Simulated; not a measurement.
Consider SnTe.

```xyz
6
Lattice="3.1565 0.0000 -3.1565 0.0000 -3.1565 3.1565 -6.3130 -6.3130 -6.3130" Properties=species:S:1:pos:R:3 pbc="T T T"
Sn   -3.1565   -6.3130   -3.1565
Sn    0.0000   -3.1565   -3.1565
Sn    0.0000    0.0000    0.0000
Te   -2.9400   -6.0965   -6.0965
Te   -2.9400   -2.9400   -2.9400
Te    0.2165   -2.9400    0.2165
```

Space group R3m; changed on purpose from its base cell (all Te atoms moved +0.375 Å, as atom 2 along Cartesian [1 1 1]); not relaxed (largest force 0.6 eV/Å).

Level of theory: DFT PBEsol, scalar-relativistic, plane waves, PAW.

What will maps of the valence pseudo-density and electron localisation function show?

Sn–Te (2.96 Å): the density is about 0.31 e/Å³ at the midpoint; the ELF peaks at about 0.65 in the valence shell of Te, 1.3 Å from its nucleus, and is about 0.55 at the midpoint.
Sn–Te (3.39 Å): ρ at the midpoint is about 0.15 e/Å³; the ELF peaks at about 0.65 in the valence shell of Te, 1.3 Å from its nucleus, and drops to about 0.30 between the two atoms.

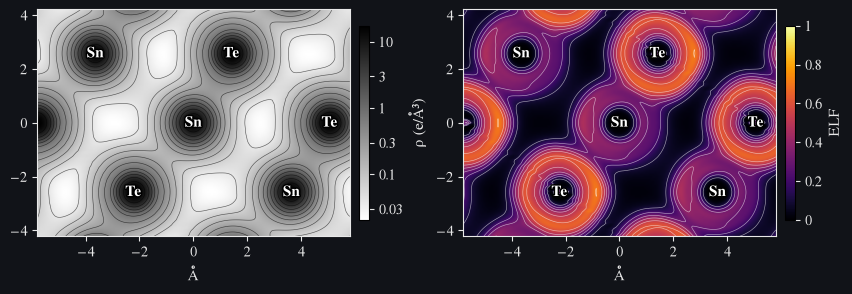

Computed valence pseudo-density and electron localisation function on the (110) plane of the conventional cell, in this order. 

In a PAW calculation such maps are meaningful between the atoms, not at the nuclei.

Time and hardware: the PBEsol single point behind this (2 atoms in its input) took 23 s of wall time on one thread of Arm Neoverse V1, with a peak memory of 0.43 GiB. Launch command: `dft run input.yaml --threads 1 --pin off --max-ram 2560MiB --backend cpu --events-out ev --progress --plain --runs-dir out`. The host was shared with other jobs. The program was a development build.
